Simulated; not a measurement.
The input:

```
crystal:
  lattice:
    - [0.0, 4.10804862, 4.10804862]
    - [4.10804862, 0.0, 4.10804862]
    - [4.10804862, 4.10804862, 0.0]
  atoms:
    - { symbol: Ni, position: [0.625, 0.625, 0.625], spin: 2.0 }
    - { symbol: Ni, position: [0.125, 0.625, 0.625], spin: 2.0 }
    - { symbol: Ni, position: [0.625, 0.625, 0.125], spin: 2.0 }
    - { symbol: Ni, position: [0.625, 0.125, 0.625], spin: -2.0 }
    - { symbol: Si, position: [0.0, 0.0, 0.0], spin: 0.0 }
    - { symbol: Si, position: [0.25, 0.25, 0.25], spin: 0.0 }
    - { symbol: O, position: [0.3678, 0.3678, 0.3678], spin: 0.0 }
    - { symbol: O, position: [0.3534, 0.8822, 0.8822], spin: 0.0 }
    - { symbol: O, position: [0.3678, 0.3678, 0.8966], spin: 0.0 }
    - { symbol: O, position: [0.8822, 0.3534, 0.8822], spin: 0.0 }
    - { symbol: O, position: [0.8966, 0.3678, 0.3678], spin: 0.0 }
    - { symbol: O, position: [0.8822, 0.8822, 0.8822], spin: 0.0 }
    - { symbol: O, position: [0.3678, 0.8966, 0.3678], spin: 0.0 }
    - { symbol: O, position: [0.8822, 0.8822, 0.3534], spin: 0.0 }
kpoints:
  mp_grid: { grid: [5, 5, 5], shift: [0, 0, 0] }
magnetization:
  spin_polarized: true
scf:
  occupations: { method: fermi_dirac }
  lower_state_search: "off"
  max_iter: 200
hamiltonian:
  pseudopotentials: { kind: paw }
  xc: pbe
  hubbard:
    projectors: all-electron-ortho-atomic
    sites: [{ species: Ni, l: d, u: 6.59, j: 0.96 }]
basis:
  ecutwfc: 420
  fft_grid_basis: typed
output:
  forces: true
  stress: true
  eigenvalues: true
  bader: true
  populations: true
  elf: true
  write_potential: true
  volumetric_format: npy
  dos:
    e_range: [-12, 8]
    de: 0.05
    projected: { site_lists: { Ni: [Ni], O: [O], Si: [Si] } }
checkpoint:
  read: saved_state
```

What Bader charges does it give?

The Bader charges are Si +3.21 e, Ni +1.32 e and O −1.46 e. Summed over the cell, Si gives up most (6.4 e) and O takes most (11.7 e). O has the largest basins, 12.1 Å³ on average, and Si the smallest, 3.3 Å³.

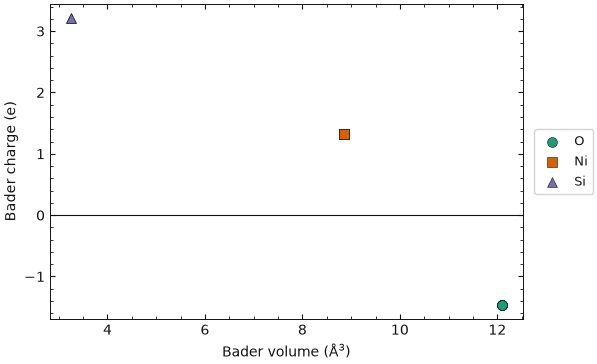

Bader charges of the atoms (positive: electrons lost), against the volumes of their basins.

Timing: the run behind this (14 atoms in its input) took 64 s of wall time on 2 threads (processor not recorded). The program was a development build.
